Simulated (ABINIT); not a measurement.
Geometry relaxation of AlN (part 1 of 4)

- system: AlN (P6₃mc, 4 atoms in the cell)
- method: Kohn-Sham DFT of a periodic cell, PBE, JTH PAW PBE v2.0, no spin polarisation (ABINIT 10.8.3)

The structure derives from an entry of the Crystallography Open Database.

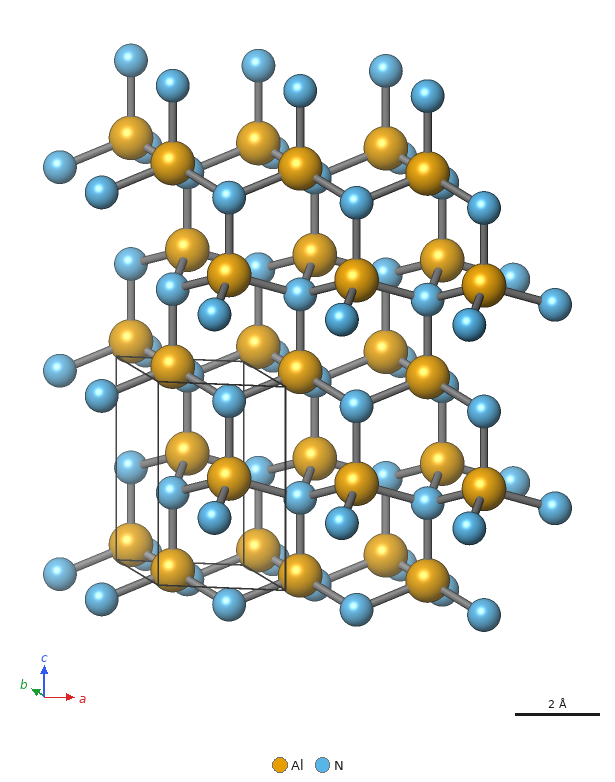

**Figure 1.** The structure as given in the input (ball-and-stick view of the cell of the calculation, repeated 3 × 2 × 2, seen slightly off an axis; bonded neighbours outside the cell are drawn too). Near neighbours in the crystal (not all of them lie inside the picture): Al has 4 N at 1.89 Å; N has 4 Al at 1.89 Å.

**Key numbers**

- outcome: converged
- space group (tolerance 0.01 Å): P6₃mc (186)
- electrons treated: 16
- free energy: −665.7400 eV
- Fermi energy: 8.641 eV
- gap on the k-point mesh: 4.01 eV
- pressure: 0.00 GPa
- final volume: 42.59 Å³
- largest force (length of the vector) at the end: under 0.001 eV/Å
- final cell: a = 3.131 Å, b = 3.131 Å, c = 5.016 Å, α = 90.00°, β = 90.00°, γ = 120.00°
- hardware: 1 thread of Arm Neoverse V1, 24 GiB of memory available, shared host
- wall time: 2.2 min
- peak memory: 0.12 GiB

**The input**
```
# Pseudopotentials
pp_dirpath "./"
pseudos "Al.GGA_PBE-JTH.xml, N.GGA_PBE-JTH.xml"

# Structure
acell 3*1.0
rprim
     5.8827174260     0.0000000000     0.0000000000
    -2.9413587130     5.0945827342     0.0000000000
     0.0000000000     0.0000000000     9.4127258268
ntypat 2
znucl 13 7
natom 4
typat 1 1 2 2
chkprim 0
chksymtnons 0
tolsym 1.0e-6
xred
            2/3            1/3            1/2
            1/3            2/3            0.0
            2/3            1/3   0.8800000000
            1/3            2/3   0.3800000000

# Plane-wave basis
ecut 20.0
pawecutdg 40.0
ecutsm 0.5

# k points
kptopt 1
ngkpt 8 8 4
nshiftk 1
shiftk 0.0 0.0 0.0

# Exchange and correlation
ixc 11

# Bands and occupations
nband 12
occopt 3
tsmear 0.00183747

# SCF cycle
nstep 80
tolvrs 1.0e-12

# Output
iomode 3
prteig 0
prtebands 0
prtwf 0
prtden 0

# Relaxation
ionmov 22
optcell 2
ntime 50
tolmxf 2.0e-5
dilatmx 1.08
```

Launch command:
```bash
abinit run.abi > log 2>&1
```

**What the program printed**
```
.Version 10.8.3 of ABINIT
 Symmetries : space group P6_3 m c (#186); Bravais hP (primitive hexag.)
================================================================================
 Values of the parameters that define the memory need of the present run
     intxc =       0    ionmov =      22      iscf =      17    lmnmax =       8
     lnmax =       4     mgfft =      45  mpssoang =       2    mqgrid =    3001
     natom =       4  nloc_mem =       2    nspden =       1   nspinor =       1
    nsppol =       1      nsym =      12    n1xccc =       1    ntypat =       2
    occopt =       3   xclevel =       2
       mpw =        1546          nfft =       32805          nkpt =          30
 PAW method is used; the additional fine FFT grid is defined by:
   mgfftf=        60    nfftf =     96000
================================================================================
================================================================================

--------------------------------------------------------------------------------
------------- Echo of variables that govern the present computation ------------
--------------------------------------------------------------------------------
 -outvars: echo values of preprocessed input variables --------
            acell      1.0000000000E+00  1.0000000000E+00  1.0000000000E+00 Bohr
              amu      2.69815390E+01  1.40067400E+01
          chkprim           0
      chksymtnons           0
          dilatmx      1.08000000E+00
             ecut      2.00000000E+01 Hartree
           ecutsm      5.00000000E-01 Hartree
           ionmov          22
              ixc          11
         kptrlatt        8    0    0      0    8    0      0    0    4
          kptrlen      3.76509033E+01
            natom           4
            nband          12
            ngfft          27      27      45
          ngfftdg          40      40      60
             nkpt          30
            nstep          80
             nsym          12
            ntime          50
           ntypat           2
           occopt           3
          optcell           2
        pawecutdg      4.00000000E+01 Hartree
         pawxcdev           0
           prtden           0
        prtebands           0
           prteig           0
            prtwf           0
            rprim      5.8827174260E+00  0.0000000000E+00  0.0000000000E+00
                      -2.9413587130E+00  5.0945827342E+00  0.0000000000E+00
                       0.0000000000E+00  0.0000000000E+00  9.4127258268E+00
          spgroup         186
           tolmxf      2.00000000E-05
           tolsym      1.00000000E-06
           tolvrs      1.00000000E-12
           tsmear      1.83747000E-03 Hartree
            typat      1  1  2  2
           useylm           1
           xangst      1.5564999990E+00  8.9864569339E-01  2.4904999983E+00
                      -1.8435089672E-17  1.7972913868E+00  0.0000000000E+00
                       1.5564999990E+00  8.9864569339E-01  4.3832799970E+00
                      -1.8435089672E-17  1.7972913868E+00  1.8927799987E+00
            xcart      2.9413587130E+00  1.6981942447E+00  4.7063629134E+00
                      -3.4837270587E-17  3.3963884895E+00  0.0000000000E+00
                       2.9413587130E+00  1.6981942447E+00  8.2831987276E+00
                      -3.4837270587E-17  3.3963884895E+00  3.5768358142E+00
             xred      6.6666666667E-01  3.3333333333E-01  5.0000000000E-01
                       3.3333333333E-01  6.6666666667E-01  0.0000000000E+00
                       6.6666666667E-01  3.3333333333E-01  8.8000000000E-01
                       3.3333333333E-01  6.6666666667E-01  3.8000000000E-01
            znucl       13.00000    7.00000

================================================================================

 chkinp: Checking input parameters for consistency.

================================================================================
== DATASET  1 ==================================================================

--- !DatasetInfo
iteration_state: {dtset: 1, }
dimensions: {natom: 4, nkpt: 30, mband: 12, nsppol: 1, nspinor: 1, nspden: 1, mpw: 1546, }
cutoff_energies: {ecut:  20.0, pawecutdg:  40.0, }
electrons: {nelect:   1.60000000E+01, charge:   0.00000000E+00, occopt:   3.00000000E+00, tsmear:   1.83747000E-03, }
meta: {optdriver: 0, ionmov: 22, optcell: 2, iscf: 17, paral_kgb: 0, }
...

 Exchange-correlation functional for the present dataset will be:
  GGA: Perdew-Burke-Ernzerhof functional - ixc=11
  J.P.Perdew, K.Burke, M.Ernzerhof, PRL 77, 3865 (1996)

 Real(R)+Recip(G) space primitive vectors, cartesian coordinates (Bohr,Bohr^-1):
 R(1)=  5.8827174  0.0000000  0.0000000  G(1)=  0.1699895  0.0981435  0.0000000
 R(2)= -2.9413587  5.0945827  0.0000000  G(2)=  0.0000000  0.1962869  0.0000000
 R(3)=  0.0000000  0.0000000  9.4127258  G(3)=  0.0000000  0.0000000  0.1062392
 Unit cell volume ucvol=  2.8209930E+02 bohr^3
 Angles (23,13,12)=  9.00000000E+01  9.00000000E+01  1.20000000E+02 degrees

 Coarse grid specifications (used for wave-functions):

 getcut: wavevector=  0.0000  0.0000  0.0000  ngfft=  27  27  45
         ecut(hartree)=     23.328   => boxcut(ratio)=   2.03479

 Fine grid specifications (used for densities):

 getcut: wavevector=  0.0000  0.0000  0.0000  ngfft=  40  40  60
         ecut(hartree)=     46.656   => boxcut(ratio)=   2.07308

--- Pseudopotential description ------------------------------------------------
- pspini: atom type   1  psp file is ./Al.GGA_PBE-JTH.xml
 Pseudopotential format is: paw10
 basis_size (lnmax)=  4 (lmn_size=  8), orbitals=   0   0   1   1
 Spheres core radius: rc_sph= 1.90363307
 Shapefunction is SIN type: shapef(r)=[sin(pi*r/rshp)/(pi*r/rshp)]**2
 Radius for shape functions =  1.60786206
 Compensation charge density is not taken into account in XC energy/potential

- pspini: atom type   2  psp file is ./N.GGA_PBE-JTH.xml
 Pseudopotential format is: paw10
 basis_size (lnmax)=  4 (lmn_size=  8), orbitals=   0   0   1   1
 Spheres core radius: rc_sph= 1.20497474
 Shapefunction is SIN type: shapef(r)=[sin(pi*r/rshp)/(pi*r/rshp)]**2
 Radius for shape functions =  1.00243812
 Compensation charge density is not taken into account in XC energy/potential

  -1.78826511E+01                                ecore*ucvol(ha*bohr**3)
--------------------------------------------------------------------------------

================================================================================

=== [ionmov=22] Limited-memory Broyden-Fletcher-Goldfarb-Shanno method
================================================================================

--- Iteration: ( 1/50) Internal Cycle: (1/1)
--------------------------------------------------------------------------------

---SELF-CONSISTENT-FIELD CONVERGENCE--------------------------------------------

--- !BeginCycle
iteration_state: {dtset: 1, itime: 1, icycle: 1, }
solver: {iscf: 17, nstep: 80, nline: 4, wfoptalg: 10, }
tolerances: {tolvrs: 1.00E-12, }
...

     iter   Etot(hartree)      deltaE(h)  residm     nres2
 ETOT  1  -24.596199376220    -2.460E+01 1.362E-01 6.136E+01
 ETOT  2  -24.479284823748     1.169E-01 1.320E-02 1.431E+01
 ETOT  3  -24.464879670980     1.441E-02 6.703E-03 1.326E+00
 ETOT  4  -24.465061985186    -1.823E-04 5.008E-04 2.075E-02
 ETOT  5  -24.465088146970    -2.616E-05 1.243E-03 6.604E-03
 ETOT  6  -24.465090984239    -2.837E-06 2.025E-03 2.001E-04
 ETOT  7  -24.465091289492    -3.053E-07 2.966E-04 8.392E-06
 ETOT  8  -24.465091276053     1.344E-08 2.053E-04 7.024E-07
 ETOT  9  -24.465091276049     4.427E-12 2.492E-05 5.736E-09
 ETOT 10  -24.465091276079    -3.032E-11 1.895E-05 1.153E-08
 ETOT 11  -24.465091276071     7.976E-12 2.476E-06 3.113E-10
 ETOT 12  -24.465091276073    -1.158E-12 2.372E-06 4.103E-11
 ETOT 13  -24.465091276073    -4.121E-13 3.157E-07 1.750E-12
 ETOT 14  -24.465091276073    -5.684E-14 3.083E-07 1.095E-13

 At SCF step   14       nres2   =  1.10E-13 < tolvrs=  1.00E-12 =>converged.

 Cartesian components of stress tensor (hartree/bohr^3)
  sigma(1 1)= -1.16918688E-04  sigma(3 2)=  0.00000000E+00
  sigma(2 2)= -1.16918688E-04  sigma(3 1)=  0.00000000E+00
  sigma(3 3)= -1.65907614E-04  sigma(2 1)=  0.00000000E+00

--- !ResultsGS
iteration_state: {dtset: 1, itime: 1, icycle: 1, }
comment   : Summary of ground state results
lattice_vectors:
- [  5.8827174,   0.0000000,   0.0000000, ]
- [ -2.9413587,   5.0945827,   0.0000000, ]
- [  0.0000000,   0.0000000,   9.4127258, ]
lattice_lengths: [   5.88272,    5.88272,    9.41273, ]
lattice_angles: [ 90.000,  90.000, 120.000, ] # degrees, (23, 13, 12)
lattice_volume:   2.8209930E+02
convergence: {deltae: -5.684E-14, res2:  1.095E-13, residm:  3.083E-07, diffor: null, }
etotal    :  -2.44650913E+01
entropy   :   0.00000000E+00
fermie    :   3.26291694E-01
cartesian_stress_tensor: # hartree/bohr^3
- [ -1.16918688E-04,   0.00000000E+00,   0.00000000E+00, ]
- [  0.00000000E+00,  -1.16918688E-04,   0.00000000E+00, ]
- [  0.00000000E+00,   0.00000000E+00,  -1.65907614E-04, ]
pressure_GPa:   3.9203E+00
xred      :
- [  6.6667E-01,   3.3333E-01,   5.0000E-01, Al]
- [  3.3333E-01,   6.6667E-01,   0.0000E+00, Al]
- [  6.6667E-01,   3.3333E-01,   8.8000E-01,  N]
- [  3.3333E-01,   6.6667E-01,   3.8000E-01,  N]
cartesian_forces: # hartree/bohr
- [ -3.57594786E-31,  -1.03228723E-30,  -2.53634718E-03, ]
- [ -1.78797393E-30,  -1.85811701E-30,  -2.53634718E-03, ]
- [  1.07278436E-30,   1.44520212E-30,   2.53634718E-03, ]
- [  1.07278436E-30,   1.44520212E-30,   2.53634718E-03, ]
force_length_stats: {min:   2.53634718E-03, max:   2.53634718E-03, mean:   2.53634718E-03, }
...

 Integrated electronic density in atomic spheres:
 ------------------------------------------------
 Atom  Sphere_radius  Integrated_density
    1        1.90363          0.90093548
    2        1.90363          0.90093548
    3        1.20497          2.63183168
    4        1.20497          2.63183168

---OUTPUT-----------------------------------------------------------------------

 Cartesian coordinates (xcart) [bohr]
  2.94135871300000E+00  1.69819424473333E+00  4.70636291340000E+00
 -3.48372705868035E-17  3.39638848946667E+00  0.00000000000000E+00
  2.94135871300000E+00  1.69819424473333E+00  8.28319872758400E+00
 -3.48372705868035E-17  3.39638848946667E+00  3.57683581418400E+00
 Reduced coordinates (xred)
  6.66666666666667E-01  3.33333333333333E-01  5.00000000000000E-01
  3.33333333333333E-01  6.66666666666667E-01  0.00000000000000E+00
  6.66666666666667E-01  3.33333333333333E-01  8.80000000000000E-01
  3.33333333333333E-01  6.66666666666667E-01  3.80000000000000E-01
 Cartesian forces (fcart) [Ha/bohr]; max,rms= 2.53635E-03 1.46436E-03 (free atoms)
 -3.57594786261856E-31 -1.03228723054573E-30 -2.53634717626076E-03
 -1.78797393130928E-30 -1.85811701498231E-30 -2.53634717626076E-03
  1.07278435878557E-30  1.44520212276402E-30  2.53634717626076E-03
  1.07278435878557E-30  1.44520212276402E-30  2.53634717626076E-03
 Gradient of E wrt nuclear positions in reduced coordinates (gred)
  2.10362908058936E-30  4.20725816117873E-30  2.38739405717209E-02
  1.05181454029468E-29  4.20725816117873E-30  2.38739405717209E-02
 -6.31088724176809E-30 -4.20725816117873E-30 -2.38739405717209E-02
 -6.31088724176809E-30 -4.20725816117873E-30 -2.38739405717209E-02
 Scale of Primitive Cell (acell) [bohr]
  1.00000000000000E+00  1.00000000000000E+00  1.00000000000000E+00
 Real space primitive translations (rprimd) [bohr]
  5.88271742600000E+00  0.00000000000000E+00  0.00000000000000E+00
 -2.94135871300000E+00  5.09458273420000E+00  0.00000000000000E+00
  0.00000000000000E+00  0.00000000000000E+00  9.41272582680000E+00
 Unitary Cell Volume (ucvol) [Bohr^3]=  2.82099304819503E+02
 Angles (23,13,12)= [degrees]
  9.00000000000000E+01  9.00000000000000E+01  1.20000000000007E+02
 Lengths [Bohr]
  5.88271742600000E+00  5.88271742599878E+00  9.41272582680000E+00
 Stress tensor in cartesian coordinates (strten) [Ha/bohr^3]
 -1.16918688153099E-04  0.00000000000000E+00  0.00000000000000E+00
  0.00000000000000E+00 -1.16918688153287E-04  0.00000000000000E+00
  0.00000000000000E+00  0.00000000000000E+00 -1.65907614181440E-04
 Total energy (etotal) [Ha]= -2.44650912760730E+01

--- Iteration: ( 2/50) Internal Cycle: (1/1)
--------------------------------------------------------------------------------

---SELF-CONSISTENT-FIELD CONVERGENCE--------------------------------------------

--- !BeginCycle
iteration_state: {dtset: 1, itime: 2, icycle: 1, }
solver: {iscf: 17, nstep: 80, nline: 4, wfoptalg: 10, }
tolerances: {tolvrs: 1.00E-12, }
...

     iter   Etot(hartree)      deltaE(h)  residm     nres2
 ETOT  1  -24.466333467402    -2.447E+01 1.948E-06 4.110E-01
 ETOT  2  -24.465654665073     6.788E-04 4.422E-06 1.478E-01
 ETOT  3  -24.465431819064     2.228E-04 7.587E-06 5.153E-03
 ETOT  4  -24.465432517349    -6.983E-07 4.216E-07 1.430E-04
 ETOT  5  -24.465432695619    -1.783E-07 2.919E-08 2.227E-05
 ETOT  6  -24.465432766990    -7.137E-08 3.044E-09 4.812E-07
 ETOT  7  -24.465432767560    -5.701E-10 1.465E-09 1.498E-07
 ETOT  8  -24.465432767996    -4.361E-10 3.925E-10 2.043E-08
 ETOT  9  -24.465432767983     1.350E-11 2.320E-10 5.125E-09
 ETOT 10  -24.465432767979     3.674E-12 7.278E-11 2.668E-11
 ETOT 11  -24.465432767979     7.745E-13 4.454E-11 2.971E-11
 ETOT 12  -24.465432767979     0.000E+00 1.390E-11 4.946E-12
 ETOT 13  -24.465432767978     4.974E-14 8.659E-12 5.013E-13

 At SCF step   13       nres2   =  5.01E-13 < tolvrs=  1.00E-12 =>converged.

 Cartesian components of stress tensor (hartree/bohr^3)
  sigma(1 1)= -4.29951107E-05  sigma(3 2)=  0.00000000E+00
  sigma(2 2)= -4.29951107E-05  sigma(3 1)=  0.00000000E+00
  sigma(3 3)= -6.03485110E-05  sigma(2 1)=  0.00000000E+00

--- !ResultsGS
iteration_state: {dtset: 1, itime: 2, icycle: 1, }
comment   : Summary of ground state results
lattice_vectors:
- [  5.9033514,   0.0000000,   0.0000000, ]
- [ -2.9516757,   5.1124523,   0.0000000, ]
- [  0.0000000,   0.0000000,   9.4595751, ]
lattice_lengths: [   5.90335,    5.90335,    9.45958, ]
lattice_angles: [ 90.000,  90.000, 120.000, ] # degrees, (23, 13, 12)
lattice_volume:   2.8549568E+02
convergence: {deltae:  4.974E-14, res2:  5.013E-13, residm:  8.659E-12, diffor: null, }
etotal    :  -2.44654328E+01
entropy   :   0.00000000E+00
fermie    :   3.20877681E-01
cartesian_stress_tensor: # hartree/bohr^3
- [ -4.29951107E-05,   0.00000000E+00,   0.00000000E+00, ]
- [  0.00000000E+00,  -4.29951107E-05,   0.00000000E+00, ]
- [  0.00000000E+00,   0.00000000E+00,  -6.03485110E-05, ]
pressure_GPa:   1.4351E+00
xred      :
- [  6.6667E-01,   3.3333E-01,   4.9973E-01, Al]
- [  3.3333E-01,   6.6667E-01,  -2.6946E-04, Al]
- [  6.6667E-01,   3.3333E-01,   8.8027E-01,  N]
- [  3.3333E-01,   6.6667E-01,   3.8027E-01,  N]
cartesian_forces: # hartree/bohr
- [  5.34517327E-31,   3.08603723E-31,  -1.31289761E-03, ]
- [ -1.78172442E-31,  -1.02867908E-31,  -1.31289761E-03, ]
- [ -1.78172442E-31,  -1.02867908E-31,   1.31289761E-03, ]
- [ -1.78172442E-31,  -1.02867908E-31,   1.31289761E-03, ]
force_length_stats: {min:   1.31289761E-03, max:   1.31289761E-03, mean:   1.31289761E-03, }
...

 Integrated electronic density in atomic spheres:
 ------------------------------------------------
 Atom  Sphere_radius  Integrated_density
    1        1.90363          0.88627271
    2        1.90363          0.88627271
    3        1.20497          2.62135113
    4        1.20497          2.62135113

---OUTPUT-----------------------------------------------------------------------
```
